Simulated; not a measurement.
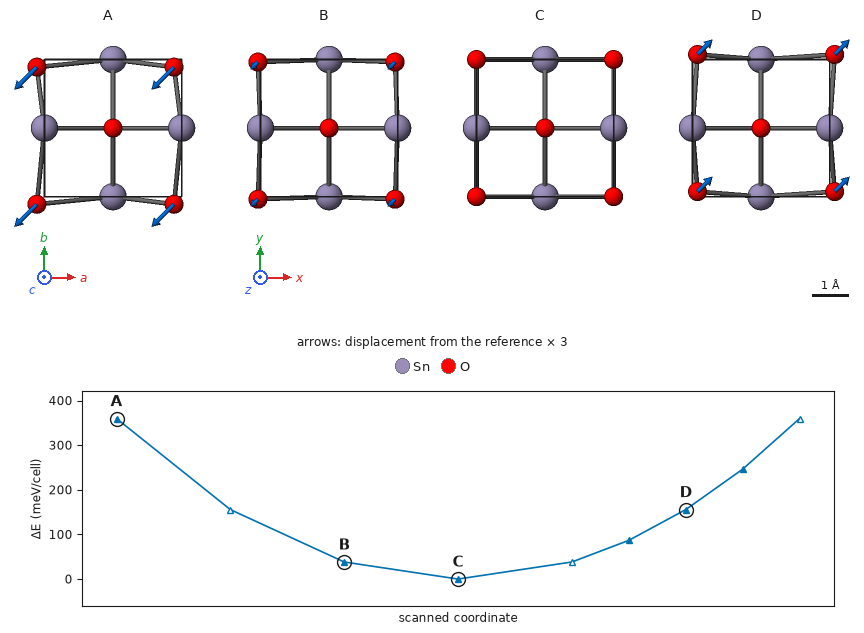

A scan of a crystal of SnO (P4/nmm) along one coordinate. Hollow markers are points alike by symmetry, not computed again. The picture is a ball-and-stick view of the cell of the calculation, seen along the c axis. Blue arrows: displacements from the reference.

Theory: DFT PBE+D3(BJ), scalar-relativistic, plane waves, PAW. Settings: plane-wave cutoff 420 eV; k-point mesh 12 × 12 × 10; occupations gaussian; smearing width 0.15 eV; no spin polarisation. Energies (free energies at the smearing named) are counted from the relaxed crystal.

What is being scanned?

Answer. An O atom (one in each cell of 4 atoms) is moved along Cartesian [1 1 0], all else fixed. In the frames the displacement is −0.30 Å (A), −0.10 Å (B), 0.00 Å (C), 0.20 Å (D). Of the computed points the lowest is at the displacement 0.00 Å, 0 meV/cell. The end points stand at 360 meV/cell (−0.30 Å) and 360 meV/cell (0.30 Å). A fit over the points gives a curvature at zero of about 7.7 eV/Å². The well is symmetric. At the highest point the shortest interatomic distance is 2.07 Å, against 2.24 Å in the reference. The distortion takes the space group from P4/nmm to C2.

Cost: 6 of the runs behind this (PBE+D3(BJ) single point; inputs of 4 atoms) took 10 to 57 s of wall time each (median 56 s), on 1 to 2 threads of Arm Neoverse V1 or Arm Neoverse V2. Launch command of the longest: `dft run input.yaml --threads 1 --pin off --max-ram 2560MiB --backend cpu --events-out ev --progress --plain --runs-dir out`. The hosts were shared, and the program was a development build.
